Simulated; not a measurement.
# Single-point calculation of GaP

- system: GaP (slab, 8 atoms in the cell)
- method: DFT PBE, scalar-relativistic, plane waves, PAW, no spin polarisation

The structure derives from a Materials Project entry. It belongs to a series of runs on one base structure; here: (0 0 1) slab cut from the bulk. Figures and captions count atoms from 1; the log counts them from 0 in places.

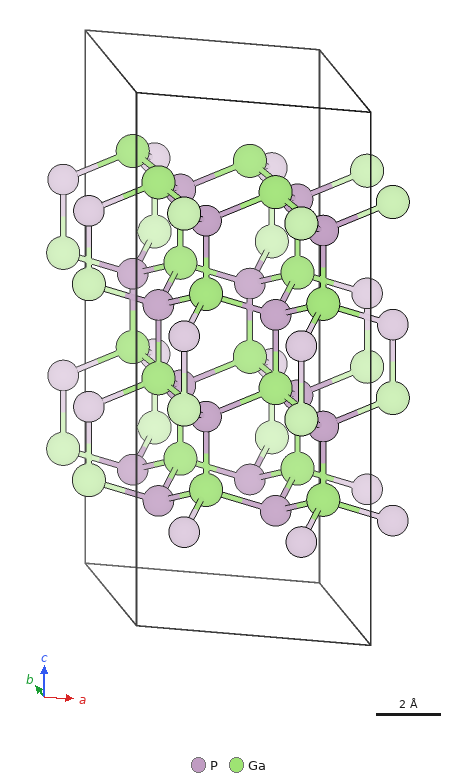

Figure 1. The structure as given in the input (ball-and-stick view of the 2 × 2 repeat of the cell, with the vacuum cut short, seen slightly off an axis; neighbours outside the cell are drawn fainter). An atom can appear more than once, as a periodic image. Near neighbours in the periodic cell (some may lie outside the picture): P has 3 Ga at 2.38 Å; Ga has 4 P at 2.38 to 2.39 Å; P has 4 Ga at 2.38 to 2.39 Å; Ga has 3 P at 2.38 Å.

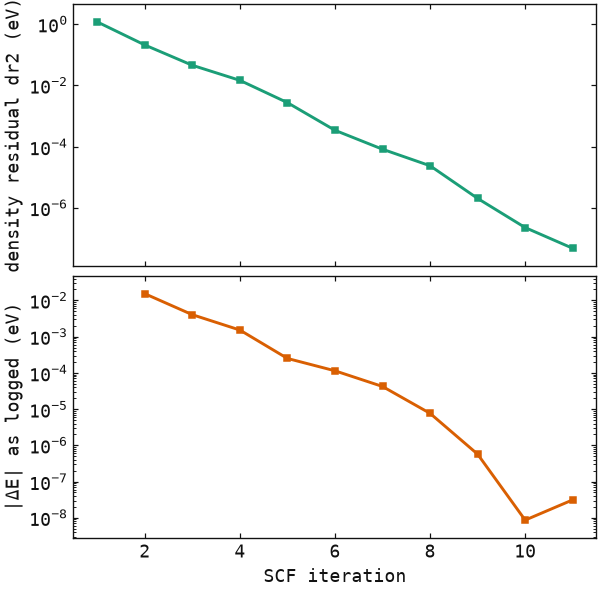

Figure 2. Convergence of the self-consistent field: density residual dr2 and size of the energy change against the SCF iteration. The residual falls at every step.

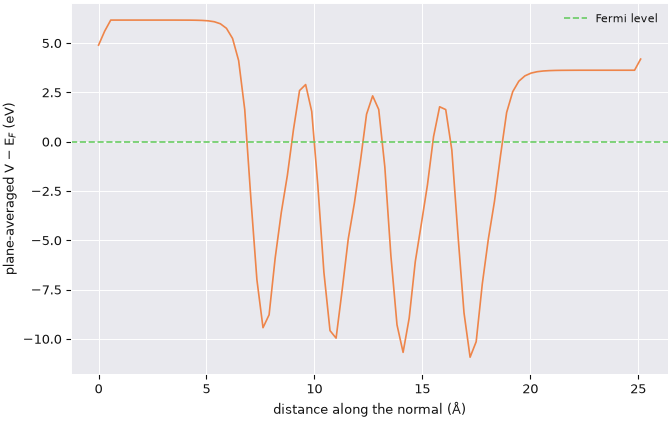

Figure 3. Plane average of the electrostatic potential energy of an electron across the cell, from the Fermi level. The vacuum level lies 3.63 eV above the Fermi level on the upper side and 6.17 eV on the lower.

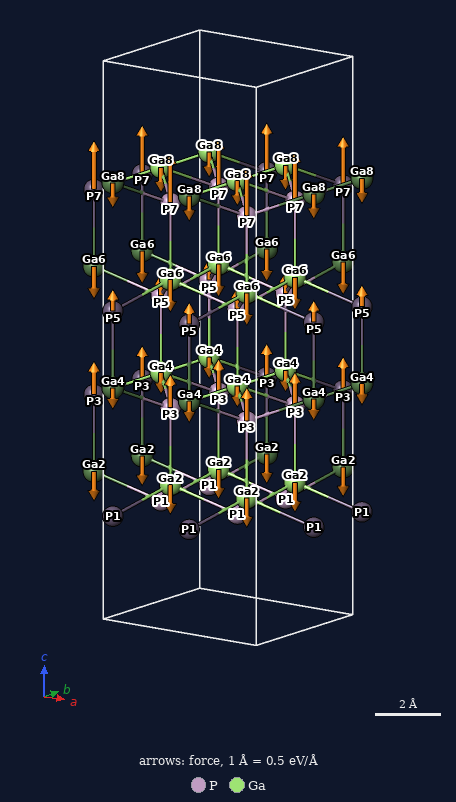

Figure 4. Forces on the atoms as orange arrows (ball-and-stick view of the 2 × 2 repeat of the cell, with the vacuum cut short, seen slightly off an axis; neighbours outside the cell are drawn fainter; atoms are numbered from 1 in the order of the input). The largest act on P7 (0.77 eV/Å); P3 (0.53 eV/Å); Ga6 (0.52 eV/Å); Ga2 (0.48 eV/Å), among others. The geometry is not a stationary point of this energy.

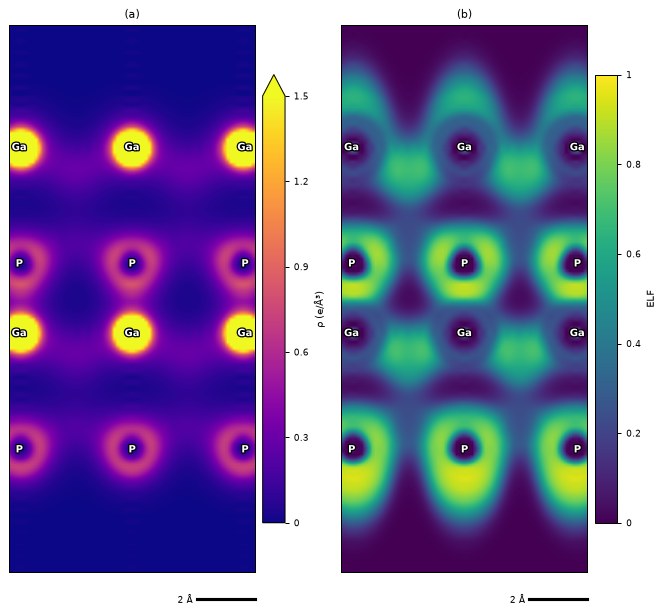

Figure 5. (a) valence electron density; (b) ELF on the (010) plane of the calculation cell, a cut from vacuum to vacuum. Ga–P (2.39 Å): ρ is about 0.5 e/Å³ halfway; the ELF is about 0.75 at the midpoint. The density dies away to nearly zero in the vacuum. The plotted fields are those of the smooth pseudo-waves, so they aren't physical inside the PAW spheres.

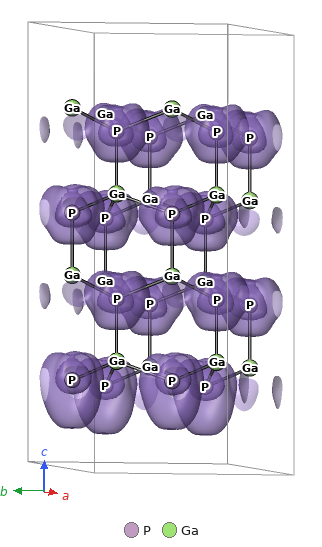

Figure 6. Isosurface of the electron localisation function at 0.7 (purple), seen at an oblique angle. Core shells and regions of very low density are left out. Sticks mark near contacts. Profiles from the grid: Ga–P (2.38 Å): the ELF is about 0.75 at the midpoint.

The input that produced these results follows, with the program's output.

**The input**
```yaml
crystal:
  lattice:
    - [3.8810974612, 0.0, 0.0]
    - [-1.9405487306, 3.3611289959, 0.0]
    - [0.0, 0.0, 25.3957250662]
  atoms:
    - { symbol: P, position: [0.3333333333, 0.6666666667, 0.2953252951] }
    - { symbol: Ga, position: [0.6666666667, 0.3333333333, 0.3270230301] }
    - { symbol: P, position: [0.6666666667, 0.3333333333, 0.4212091867] }
    - { symbol: Ga, position: [0.3333333333, 0.6666666667, 0.4529069217] }
    - { symbol: P, position: [0.3333333333, 0.6666666667, 0.5470930783] }
    - { symbol: Ga, position: [0.6666666667, 0.3333333333, 0.5787908133] }
    - { symbol: P, position: [0.6666666667, 0.3333333333, 0.6729769699] }
    - { symbol: Ga, position: [0.3333333333, 0.6666666667, 0.7046747049] }
basis:
  ecutwfc: 420
kpoints:
  mp_grid: { grid: [9, 9, 1] }
hamiltonian:
  xc: pbe
scf:
  occupations: { method: gaussian, width: 0.05 }
output:
  forces: true
  stress: true
  eigenvalues: true
  write_density: true
  write_potential: true
  elf: true
  volumetric_format: npy
efield:
  axis: 3
  dipole_correction: true
  ramp_width: 0.04
```

Command:
```bash
dft run input.yaml --threads 1 --pin off --max-ram 2560MiB --backend cpu --events-out ev --progress --plain --runs-dir out
```

**The program's output**
```
Engine: dft, x86_64-unknown-linux-gnu
Pseudopotentials: kind: paw
Pseudopotential: P, paw, valence charge 5, recommended cutoff 420 eV (normal), P.paw
Pseudopotential: Ga, paw, valence charge 13, recommended cutoff 420 eV (normal), Ga.paw
Functional definition: PBE
  parameter kappa = 0.804
  parameter beta = 0.06672455060314922
  exchange = pbe_x(kappa = kappa, mu = beta*pi^2/3)
  correlation = pbe_c(beta = beta)
Crystal: 8 atoms, lattice volume = 331.284 Å³
Basis set: ecut = 420 eV, 6541 PW (Γ), exchange–correlation on 54×54×360 points (8 copies of the dense FFT grid, shifted against one another)
Bands: 44, of which v1, the nominal top of the filled ones, is band 36 counted from 1 (35 counted from 0)
Symmetry: 6 space group operations
Space group: P3m1 (ITA 156), of the structure as read, at distance tolerance 6.9e-5 Å
k-points: 12 of 81 (time reversal used)
Non-local potential: P, projectors of the file, l = 0: 2, l = 1: 2, l = 2: 2
Non-local potential: Ga, projectors of the file, l = 0: 2, l = 1: 2, l = 2: 3, l = 3: 1
PAW form: soft (Blöchl's): semilocal exchange-correlation on the pseudo side does not see the compensation charge
PAW one-centre angular grid: P, 110 points (default); XC on 64 Gauss nodes
PAW one-centre angular grid: Ga, 590 points (default); XC on 64 Gauss nodes
Initial density: superposition of atomic densities (neutral atoms: chi_scale 0, normalization atom), corrected by the library's trained network
Initial wavefunctions: pseudopotential atomic-orbital guess
Functional: x = pbe(κ = 0.804, μ = 0.2195149727645171), c = pbe(β = 0.06672455060314922)
SCF iter   1: F=—  HF=-18155.791018 eV  |F-HF|=—  |Δ(HF+E_count)|=         —  Δρ=4.22e-3  dr2=1.19e0  ethr=1.77e-3  p=0.202 e·Å  D=1.11e-1 V/Å  ΔV_dip=-2.81 eV  dr2_dipole=1.08e0  V_vac-E_F(+/−)=3.49/6.30 eV  ⟨swp⟩=8.2  Hψ=2674  notcnv=0  defer=8
efield: sawtooth ramp at fractional position 0.9800 (placed from the atoms, in the widest stretch of the axis that holds none; the zero of the levels goes with the place), width 0.0400; the density the first Hamiltonian is built on has a dipole p = 0.202 e·Å; the dipole correction subtracts the counter field D = 1.11e-1 V/Å, which shifts the + side's vacuum level by -2.81 eV against the − side's; the planar-averaged density in the ramp window peaks in size at 6.9e-5 e/Å³
preconditioner: auto → LDOS  [metal: Δε(μ)=0.002 eV  Ē_g=13.355 eV  σ=0.050 eV  W_gap=0.02  n_scr=70 (ndim 8)  ℏωp=17.3 eV  f_vac=0.461  D(μ)=6.62/eV (n_scr^D=32)  β→1.0]
SCF iter   2: F=—  HF=-18155.775685 eV  |F-HF|=—  |Δ(HF+E_count)|=   1.53e-2  Δρ=1.77e-3  dr2=2.10e-1  ethr=1.66e-3  p=0.191 e·Å  D=1.05e-1 V/Å  ΔV_dip=-2.65 eV  dr2_dipole=1.41e-1  V_vac-E_F(+/−)=3.59/6.24 eV  ⟨swp⟩=1.3  Hψ=630  notcnv=0  defer=20
SCF iter   3: F=—  HF=-18155.771654 eV  |F-HF|=—  |Δ(HF+E_count)|=   4.03e-3  Δρ=1.09e-3  dr2=4.56e-2  ethr=2.91e-4  p=0.191 e·Å  D=1.04e-1 V/Å  ΔV_dip=-2.65 eV  dr2_dipole=4.07e-2  V_vac-E_F(+/−)=3.59/6.24 eV  ⟨swp⟩=2.3  Hψ=634  notcnv=0  defer=30
SCF iter   4: F=—  HF=-18155.770131 eV  |F-HF|=—  |Δ(HF+E_count)|=   1.52e-3  Δρ=5.61e-4  dr2=1.47e-2  ethr=6.34e-5  p=0.189 e·Å  D=1.03e-1 V/Å  ΔV_dip=-2.62 eV  dr2_dipole=1.32e-2  V_vac-E_F(+/−)=3.60/6.22 eV  ⟨swp⟩=1.1  Hψ=499  notcnv=0  defer=30
SCF iter   5: F=—  HF=-18155.769882 eV  |F-HF|=—  |Δ(HF+E_count)|=   2.50e-4  Δρ=2.91e-4  dr2=2.75e-3  ethr=2.04e-5  p=0.186 e·Å  D=1.01e-1 V/Å  ΔV_dip=-2.58 eV  dr2_dipole=1.99e-3  V_vac-E_F(+/−)=3.62/6.20 eV  ⟨swp⟩=1.1  Hψ=499  notcnv=0  defer=30
SCF iter   6: F=—  HF=-18155.769767 eV  |F-HF|=—  |Δ(HF+E_count)|=   1.14e-4  Δρ=1.48e-4  dr2=3.44e-4  ethr=3.83e-6  p=0.184 e·Å  D=1.01e-1 V/Å  ΔV_dip=-2.56 eV  dr2_dipole=4.23e-6  V_vac-E_F(+/−)=3.63/6.19 eV  ⟨swp⟩=1.8  Hψ=549  notcnv=0  defer=30
SCF iter   7: F=—  HF=-18155.769725 eV  |F-HF|=—  |Δ(HF+E_count)|=   4.21e-5  Δρ=8.92e-5  dr2=8.28e-5  ethr=4.77e-7  p=0.184 e·Å  D=1.00e-1 V/Å  ΔV_dip=-2.55 eV  dr2_dipole=4.35e-8  V_vac-E_F(+/−)=3.63/6.18 eV  ⟨swp⟩=2.0  Hψ=827  notcnv=0  defer=30
SCF iter   8: F=—  HF=-18155.769733 eV  |F-HF|=—  |Δ(HF+E_count)|=   7.63e-6  Δρ=3.01e-5  dr2=2.39e-5  ethr=1.15e-7  p=0.183 e·Å  D=1.00e-1 V/Å  ΔV_dip=-2.54 eV  dr2_dipole=6.50e-6  V_vac-E_F(+/−)=3.63/6.17 eV  ⟨swp⟩=2.0  Hψ=835  notcnv=0  defer=30
SCF iter   9: F=—  HF=-18155.769732 eV  |F-HF|=—  |Δ(HF+E_count)|=   5.70e-7  Δρ=1.07e-5  dr2=2.05e-6  ethr=3.32e-8  p=0.183 e·Å  D=1.00e-1 V/Å  ΔV_dip=-2.54 eV  dr2_dipole=3.68e-8  V_vac-E_F(+/−)=3.63/6.17 eV  ⟨swp⟩=2.0  Hψ=763  notcnv=0  defer=30
SCF iter  10: F=—  HF=-18155.769732 eV  |F-HF|=—  |Δ(HF+E_count)|=   8.64e-9  Δρ=5.41e-6  dr2=2.29e-7  ethr=2.84e-9  p=0.183 e·Å  D=1.00e-1 V/Å  ΔV_dip=-2.54 eV  dr2_dipole=6.73e-8  V_vac-E_F(+/−)=3.63/6.17 eV  ⟨swp⟩=2.0  Hψ=928  notcnv=0  defer=30
SCF iter  11: F=-18155.769732 eV  HF=-18155.769732 eV  |F-HF|=1.79e-8  |Δ(HF+E_count)|=   3.13e-8  Δρ=2.17e-6  dr2=4.82e-8  ethr=1.39e-10  p=0.183 e·Å  D=1.00e-1 V/Å  ΔV_dip=-2.54 eV  dr2_dipole=5.08e-9  V_vac-E_F(+/−)=3.63/6.17 eV  ⟨swp⟩=20.0  Hψ=4794  notcnv=0
SCF 1 converged in 11 iterations: F = -18155.769732 eV  dr2 = 4.82e-8
  greatest PAW one-centre occupation: 0.995 electrons in one spin orbital (limit 2), on the Ga atom at site 7 (counted from 0), in its partial waves of l = 2
WARN: The output density's exchange-correlation potential varies sharply where the density is thin. Do not read a vacuum level from v_tot or v_xc, or from such a field of the output density. On a cell that repeats whose density bears no net charge and no dipole along the vacuum's axis use v_es (v_loc + v_h of the components); under efield.dipole_correction with no amplitude use v_es + v_field, which holds any external_charges[].barrier, or the levels of the report's work_function block, which leave it out; under a non-zero efield.amplitude the vacuum is tilted and has no level; on a cell that repeats and bears such a dipole with no correction it is tilted too, and efield.dipole_correction with no amplitude gives each side of its ramp a level where efield: is served; in a cell that repeats whose density bears a net charge (total_charge, or a fill off its count) it is curved and has none; of a slab under crystal.periodic whose density bears no net charge use v_es, which has a level on each side, short of where the two are joined; of another it falls or rises all the way out and has none; of a slab beside external_charges read slab_vacuum_level instead, which it has where they leave it neutral. The grid or the basis barely resolves most such structure, and the values can differ between equally converged runs; as a rule a tighter scf.convergence.dr2_threshold does not remove it. Where the density itself ripples (under the LDA too) a higher basis.ecutwfc lessens it. The files hold the spikes' plane waves up to the density's cutoff. Files: v_tot_of_output_density and the like, and their columns of v_z.tsv (output.write_potential); v_xc_of_output_density and the like, and their columns of v_comp_z.tsv (output.write_potential_components). Measured: with its Gaussian average of σ = 0.25 Å subtracted twice, the exchange-correlation potential is over 0.1 eV at 6 of the grid points where the equally averaged density (valence and model cores) is under 1e-3 e/Å³, and 0.141 eV at the most among them, at an averaged density of 1.2e-8 e/Å³. The input density's (outcome.potential() and, of a run that writes arrays, v_tot and v_xc) is over 0.1 eV, so measured, at 2 points of its own thin density, 0.125 eV at the most. See output.write_potential in the manual, Limitations
SCF converged after 11 iterations
Free energy (F): -18155.769732 eV
Harris-Foulkes:  -18155.769732 eV  (|F-HF|=1.79e-8)
Internal energy: -18155.764045 eV  (E = F + TS)
E sigma→0 (E₀):  -18155.766888 eV
Entropy (-TS):   -0.005688 eV (-0.711 meV/atom)
Fermi energy:    1.048658 eV
Dipole field:    D = 0.100120 V/Å  (p = 0.183298 e·Å, saw-weighted, corrected)
Work function:   Φ+ = 3.6288 eV   Φ− = 6.1714 eV
Levels:          The Fermi level and band energies are counted from a zero that moves with the ramp; work functions are not
--- Per-component energies (eV) ---
  E_band       = -673.518970
  E_kinetic    = 738.138536
  E_local      = -47965.186836  (includes V_loc(G=0)·N_el)
  E_nonlocal   = 1833.331756
  E_hartree    = 23432.263942
  E_xc         = -519.164944
  E_vxc        = -470.579652  (∫ρ·V_xc dr)
  E_paw        = -10231.244172  (= ΣΔE_a)
  E_vpaw       = -1672.452276  (= ΣTr[D̂ρ^β])
  E_aug_tail   = -0.000406  (compensation charges beyond the density's cutoff)
  E_efield     = 0.009176  (sawtooth field / dipole correction)
  E_vefield    = -1.271169  (∫n·V_field dr)
  E_ewald      = 14556.088903
  E_smearing   = -0.005688  (= −TS)
  E_closure    = -0.000000  (closes the sum)
  Σ components = -18155.769732   (vs F -18155.769732, Δ=0.00e0)
--- Forces (eV/Å), atoms counted from 1 ---
  atom   1  P      0.00000000    -0.00000000     0.08848449
  atom   2  Ga    -0.00000000     0.00000000    -0.47586913
  atom   3  P      0.00000000     0.00000000     0.53340602
  atom   4  Ga    -0.00000000    -0.00000000    -0.34672926
  atom   5  P      0.00000000    -0.00000000     0.35291618
  atom   6  Ga    -0.00000000     0.00000000    -0.52262669
  atom   7  P      0.00000000     0.00000000     0.77427968
  atom   8  Ga    -0.00000000    -0.00000000    -0.40388172
  max |Σ_I F_I| component: 2.04e-5 eV/Å
--- Stress (GPa, compression-positive) ---
       -0.377383       0.000000      -0.000000
        0.000000      -0.377383       0.000000
       -0.000000       0.000000       0.801205
  P = ⅓ Tr σ = 0.0155 GPa (0.155 kbar)
--- Band table (eV; the first three rows and the last of 12) ---
  k-point 0: bands = ["-14.2520", "-14.1970", "-14.1970", "-14.1276", "-14.1276", "-14.0891", "-14.0020", "-14.0020", "-13.9375", "-13.9375", "-13.6001", "-13.5230", "-13.5230", "-13.4547", "-13.4547", "-12.9641", "-12.8805", "-12.8805", "-12.8116", "-12.8116", "-11.6028", "-10.9111", "-10.2234", "-9.2009", "-5.3086", "-3.7170", "-1.8260", "-0.5310", "-0.5310", "0.0154", "0.0154", "0.4450", "0.5512", "0.5512", "1.4499", "1.4499", "1.5794", "2.0321", "2.7403", "3.3675", "3.7299", "4.4513", "4.4513", "4.6745"]
  k-point 1: bands = ["-14.2533", "-14.2003", "-14.1956", "-14.1289", "-14.1242", "-14.0848", "-14.0083", "-13.9992", "-13.9393", "-13.9357", "-13.5972", "-13.5285", "-13.5196", "-13.4566", "-13.4534", "-12.9605", "-12.8856", "-12.8773", "-12.8134", "-12.8102", "-11.4693", "-10.7825", "-10.0997", "-9.0759", "-5.2553", "-3.7176", "-2.0049", "-1.4122", "-0.7950", "-0.7603", "-0.5515", "-0.1978", "0.3487", "0.4229", "0.9258", "1.2422", "1.5299", "2.7665", "3.4076", "3.9189", "4.1968", "4.4519", "4.7984", "4.8860"]
  k-point 2: bands = ["-14.2625", "-14.2017", "-14.1931", "-14.1322", "-14.1148", "-14.0784", "-14.0206", "-13.9932", "-13.9437", "-13.9299", "-13.5939", "-13.5384", "-13.5121", "-13.4612", "-13.4491", "-12.9540", "-12.8961", "-12.8702", "-12.8178", "-12.8055", "-11.0847", "-10.4138", "-9.7481", "-8.7177", "-5.2188", "-3.9952", "-2.9768", "-2.5694", "-1.9631", "-1.5568", "-1.2318", "-0.6477", "-0.5358", "-0.0861", "0.7997", "1.0320", "1.2414", "2.8139", "3.3954", "3.9021", "4.4353", "4.9444", "5.1872", "5.4732"]
  k-point 11: bands = ["-14.2872", "-14.1968", "-14.1874", "-14.1284", "-14.1053", "-14.0795", "-14.0257", "-13.9915", "-13.9398", "-13.9260", "-13.5986", "-13.5398", "-13.5076", "-13.4579", "-13.4482", "-12.9463", "-12.9051", "-12.8663", "-12.8146", "-12.8037", "-9.4448", "-9.0893", "-8.6051", "-7.4561", "-5.9640", "-5.7432", "-5.2265", "-4.5624", "-3.7420", "-3.0898", "-2.4647", "-2.0579", "-1.6598", "-1.5672", "-0.8547", "0.8963", "1.2917", "3.4794", "3.7731", "4.6656", "4.8845", "5.4978", "6.3849", "6.4239"]
```

**Results in brief**

- outcome: converged
- electrons treated: 72
- free energy: −18155.7697 eV
- work function, top face: 3.63 eV
- work function, bottom face: 6.17 eV
- Fermi energy: 1.049 eV
- gap on the k-point mesh: none (metallic)
- work function (upper face): 3.63 eV
- largest force (length of the vector): 0.774 eV/Å
- hardware: 1 thread of AMD EPYC (Zen 3), 189 GiB of memory available, shared host
- wall time: 49 s
- peak memory: 0.53 GiB

**Notes**

The program warns: the exchange-correlation potential is rough where the density is thin.
